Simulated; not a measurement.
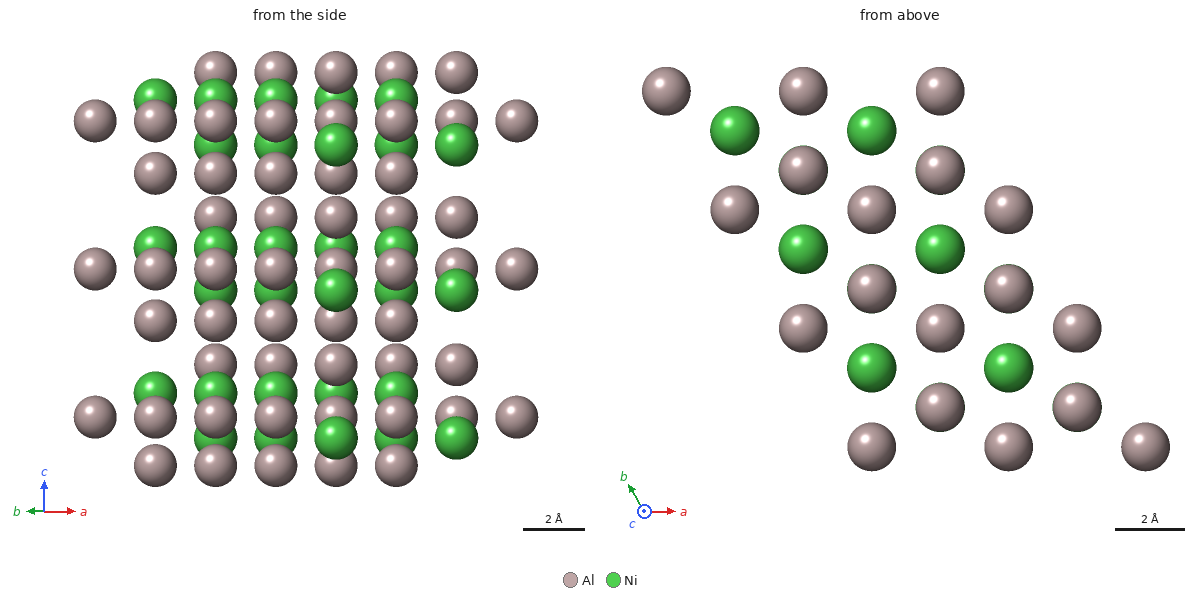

A spheres-only picture of a periodic slab, seen from the side and from above. The surface normal points up in side views; the vacuum is left out. 2×3 cells are drawn in the plane, with atoms at the edges repeated.

The cell holds 9 Al, 6 Ni. The slab was cut from bulk Al3Ni2 (P-3m1).

What do the upper and lower surfaces expose?

The top face ends in Al, the bottom face in Al. The two faces are alike.

What is the slab's thickness, atom centre to atom centre?

About 13 Å from the lowest to the highest atom.

What is the orientation of the surface?

(0 0 1).

Setup: DFT PBEsol, scalar-relativistic, plane waves, PAW; a cutoff energy of 420 eV, a 9×9×1 grid in reciprocal space, Gaussian smearing of 0.1 eV, no spin polarisation (a spin-restricted run, not always the ground state).

How much energy takes an electron from the Fermi level to the vacuum on each side?

4.36 eV on both faces.

Origin of the cell: a structure based on an entry of the Materials Project, from which, or from its relaxed cell, a slab was cut. The atoms were relaxed in a fixed cell with DFT PBEsol, scalar-relativistic, plane waves, PAW.

The PBEsol relaxation behind this (15 atoms in its input) took 3.4 min of wall time on 2 threads of AMD EPYC (Zen 3), with a peak memory of 0.89 GiB. The command was `dft run input.yaml --threads 2 --pin off --max-ram 5120MiB --backend cpu --events-out ev --progress --plain --runs-dir out`. The host was shared, and the program was a development build.
